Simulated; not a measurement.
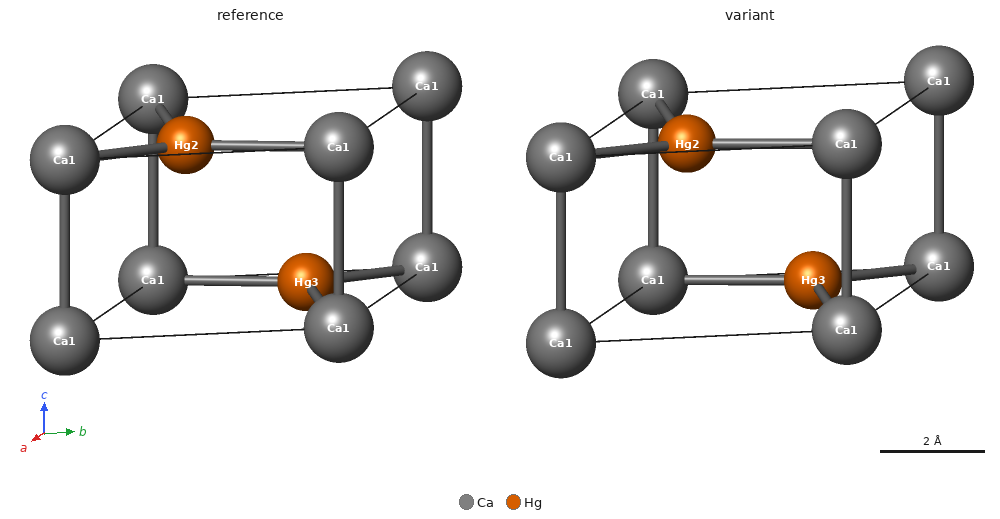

Left: a symmetric starting cell of CaHg2. Right: the same structure after one change, at the same scale. The picture is a ball-and-stick view of the cell of the calculation, seen slightly off an axis.

Theory: DFT PBE, scalar-relativistic, plane waves, PAW. Settings: plane-wave cutoff 420 eV; k-point mesh 9 × 9 × 12; occupations gaussian; smearing width 0.1 eV; no spin polarisation.

Question: What distinguishes the right structure from the left one?

Answer: The cell is strained by +2.8 % along c and +4.3 % across it (volume +11.9 %) and the Hg atoms are displaced by 0.04 Å relative to the cell: Hg2 0.04 Å along −c. No relaxation follows. The starting cell wasn't computed here and needn't be at equilibrium, so pressure and forces aren't due to the change alone.

Question: And its effect?

Answer: The pressure is −2.0 GPa (not all of it need come from the change, since the unchanged cell can be under pressure at this level too). The principal stresses (compression positive) are −0.9 GPa along c and −2.6 GPa across it. The largest forces, 0.015 eV/Å, act on Hg2 and Hg3. Near-neighbour distances before and after: Hg–Hg 3.144 → 3.289 Å, Ca–Hg 3.127 → 3.264 Å, Ca–Ca 3.590 → 3.691 Å. The space group stays P-3m1 (No. 164).

Time and hardware: the PBE single point behind this (3 atoms in its input) needed 7 s (wall time) on one thread (processor not recorded). The program was a development build.
